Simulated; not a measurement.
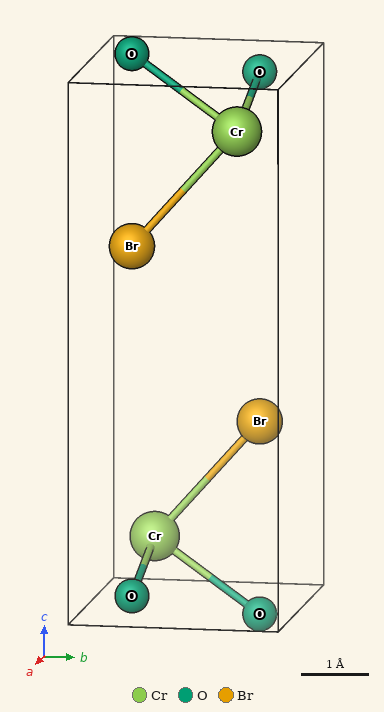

Crystal structure, ball-and-stick style, seen slightly off an axis. The box is the simulation cell; atoms on or close to its faces, edges and corners are drawn wherever they repeat.

```
CELL_PARAMETERS angstrom
3.84798 0.00000 0.00000
0.00000 3.21943 0.00000
0.00000 0.00000 8.32749
ATOMIC_POSITIONS crystal
Cr 0.25000 0.25000 0.10200
Cr 0.75000 0.75000 0.89800
O 0.25000 0.75000 0.96500
O 0.75000 0.25000 0.03500
Br 0.25000 0.75000 0.32000
Br 0.75000 0.25000 0.68000
```

Run with DFT, PAW plane waves, PBE+U and these settings: plane waves up to 420 eV, k-point mesh 5×6×3, Fermi-Dirac smearing of 0.1 eV, U_eff = 5.53 eV on Cr d, collinear spins.

Question: What moments result, and how are they ordered?

Answer: In the lowest state found: ferromagnetic (within this cell). Site moments: 2 Cr +2.5 μB. The net spin moment of the whole cell is 6.0 μB, including what lies between the atoms and on sites without an arrow.

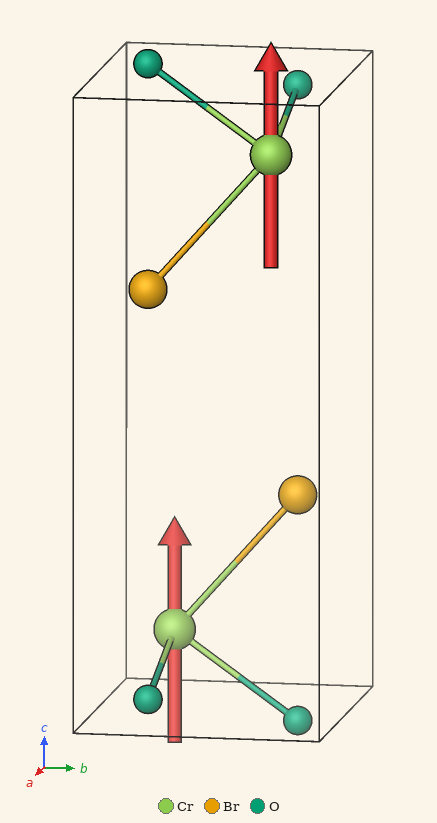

Arrows are the site magnetic moments above 0.25 μB (those induced on non-metal atoms are left out); longer means larger, and red and blue are up and down (without spin-orbit coupling the axis itself is arbitrary).

About the cell: it is a structure as deposited in the Crystallography Open Database, scaled to 98.8 % of the listed volume, and it is unrelaxed. It was the input of a calculation with the program.

At this level of theory the cell isn't at rest (compressed, at 11 GPa and force components up to 1.6 eV/Å), so its distances can differ from those at equilibrium, the more so the softer the solid, and its magnetic state may change on relaxation.

Time and hardware: the run behind this (6 atoms in its input) took 52 s on one thread (processor not recorded). The program was a development build.
